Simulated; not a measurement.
ScSi7O16 (cell with a defect)

Input

```
crystal:
  lattice:
    - [5.0262964608, -5.0262964608, 0.0]
    - [-5.0262964608, -5.0262964608, 0.0]
    - [0.0, 0.0, -7.3717295607]
  atoms:
    - { symbol: Sc, position: [0.5, 0.5, 0.0], spin: 0.2 }
    - { symbol: Si, position: [0.0, 0.5, 0.5] }
    - { symbol: Si, position: [0.0, 1.0, 1.0] }
    - { symbol: Si, position: [0.5, 1.0, 0.5] }
    - { symbol: Si, position: [0.75, 0.25, 0.25] }
    - { symbol: Si, position: [0.25, 0.25, 0.75] }
    - { symbol: Si, position: [0.25, 0.75, 0.25] }
    - { symbol: Si, position: [0.75, 0.75, 0.75] }
    - { symbol: O, position: [0.9212397464, 0.3287602536, 0.375] }
    - { symbol: O, position: [0.4212397464, 0.3287602536, 0.875], spin: 0.2 }
    - { symbol: O, position: [0.4212397464, 0.8287602536, 0.375] }
    - { symbol: O, position: [0.9212397464, 0.8287602536, 0.875] }
    - { symbol: O, position: [0.8287602536, 0.0787602536, 0.125] }
    - { symbol: O, position: [0.3287602536, 0.0787602536, 0.625] }
    - { symbol: O, position: [0.3287602536, 0.5787602536, 0.125], spin: 0.2 }
    - { symbol: O, position: [0.8287602536, 0.5787602536, 0.625] }
    - { symbol: O, position: [0.6712397464, 0.4212397464, 0.125], spin: 0.2 }
    - { symbol: O, position: [0.1712397464, 0.4212397464, 0.625] }
    - { symbol: O, position: [0.1712397464, 0.9212397464, 0.125] }
    - { symbol: O, position: [0.6712397464, 0.9212397464, 0.625] }
    - { symbol: O, position: [0.5787602536, 0.1712397464, 0.375] }
    - { symbol: O, position: [0.0787602536, 0.1712397464, 0.875] }
    - { symbol: O, position: [0.0787602536, 0.6712397464, 0.375] }
    - { symbol: O, position: [0.5787602536, 0.6712397464, 0.875], spin: 0.2 }
  host:
    lattice:
      - [-2.5131482304, 2.5131482304, 3.6858647803]
      - [2.5131482304, -2.5131482304, 3.6858647803]
      - [2.5131482304, 2.5131482304, -3.6858647803]
    atoms:
      - { symbol: Si, position: [0.0, 0.0, 0.0] }
      - { symbol: Si, position: [0.75, 0.25, 0.5] }
      - { symbol: O, position: [0.375, 0.2174794929, 0.3424794929] }
      - { symbol: O, position: [0.9674794929, 0.625, 0.8424794929] }
      - { symbol: O, position: [0.7825205071, 0.125, 0.1575205071] }
      - { symbol: O, position: [0.875, 0.0325205071, 0.6575205071] }
basis:
  ecutwfc: 420
  xc_grid: 2
kpoints:
  mp_grid: { grid: [2, 2, 2], shift: [0.5, 0.5, 0.5] }
hamiltonian:
  xc: pbe
scf:
  occupations: { method: gaussian, width: 0.02 }
  lower_state_search: "off"
output:
  forces: true
  stress: false
  eigenvalues: true
  populations: true
  charged_corrections:
    defect_position: [0.5, 0.5, 0.0]
    epsilon: [[3.8795, 0.0, 0.0], [0.0, 3.8795, 0.0], [0.0, 0.0, 4.0911]]
  write_density: true
  write_potential: true
  elf: true
  volumetric_format: npy
magnetization:
  spin_polarized: true
relax:
  adjacent_minimum: "off"
  f_tol: 0.03
  max_steps: 40
```

Run with:

```sh
dft run input.yaml --threads 8 --pin off --max-ram 16384MiB --backend cpu --events-out ev --progress --plain --runs-dir out
```

The fields are those of the relaxed geometry.

Spin-polarised.

The calculation used DFT PBE, scalar-relativistic, plane waves, PAW.

The density is the valence pseudo-density of a PAW calculation; it isn't the true density close to the nuclei.

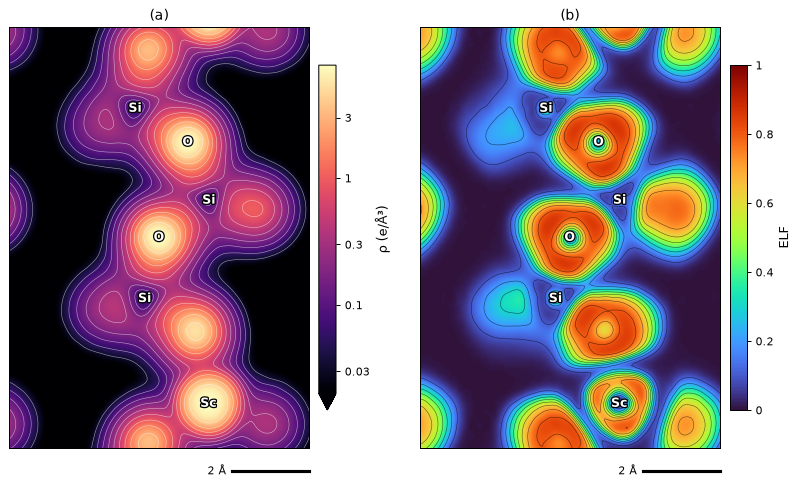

Figure 1. (a) valence pseudo-density; (b) electron localisation function on the (101̄) plane of the calculation cell.

**Read the bonding off the picture.**

- The section cuts through Sc, Si and O sites.
- Atoms just off the plane (O, 0.3 Å away) can leave unmarked features too.
- Si–O (1.63 Å): ρ at the midpoint is about 1.2 e/Å³; the ELF peaks at about 0.85 between the atoms: a shared but strongly polarised pair.
- The density dies away to nearly zero in the voids.
- The ELF also peaks beside O, away from the bonds: lone-pair regions.
- The features right at Sc lie inside the PAW spheres, where the map follows smoothed inner orbitals and isn't to be read closely.

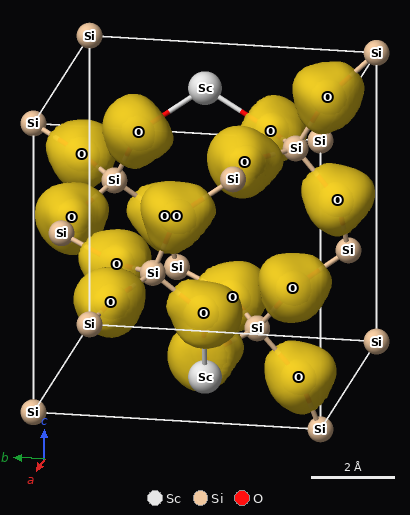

Figure 2. Isosurface of the electron localisation function at 0.75 (yellow), seen at an oblique angle. Only the valence region is drawn (cores and ρ < 0.01 e/Å³ removed). Sticks mark near contacts.

**Identify the bonds, lone pairs and shells in this picture.**

The surface consists of 16 regions on O in which the atom's valence shell and bonds are merged, counted in one cell of 24 atoms. Any copies at cell faces, edges or corners count once.


Si–O (1.61 Å): the ELF peaks at about 0.85 between the atoms; a shared but strongly polarised pair. Sc–O (1.95 Å): the ELF peaks at about 0.85 in the valence shell of O, 0.6 Å from its nucleus, and drops to about 0.15 between the two atoms (no localised pair shows between them).

Run time: the PBE relaxation behind this (24 atoms in its input) needed 17 s of wall time on 8 threads of Arm Neoverse V1, with a peak memory of 0.59 GiB. The machine was shared with other jobs. The program was a development build.
